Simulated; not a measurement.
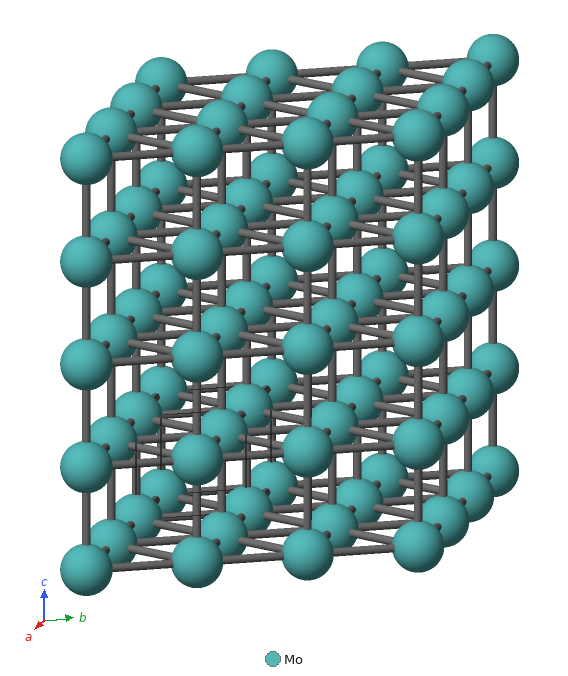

Ball-and-stick drawing of the structure, looking slightly off an axis. Solid lines give the conventional unit cell, repeated here 3×3×4 times. Cell: a = 2.742 Å, b = 2.742 Å, c = 2.492 Å, α = 90.00°, β = 90.00°, γ = 120.00°.

Summary of the structure:

The element is molybdenum. The lattice is primitive hexagonal and the space group P6/mmm (No. 191). In terms of structure types, this is simple hexagonal. The cell holds one atom. The numbers of neighbours within bonding distance are Mo 8.

The structure comes from a structure listed in the Materials Project. Earlier steps of the study, as a rule a relaxation of our own, may have changed the cell and positions, so they can lie some per cent off the listed ones. An electronic-structure calculation with the program was run on it.

Cost: the PBEsol single point behind this (8 atoms in its input) took 2.4 s of wall time on 2 threads of AMD EPYC 9R45 (Zen 5), with a peak memory of 0.58 GiB. The host was shared with other jobs. The program was a development build.
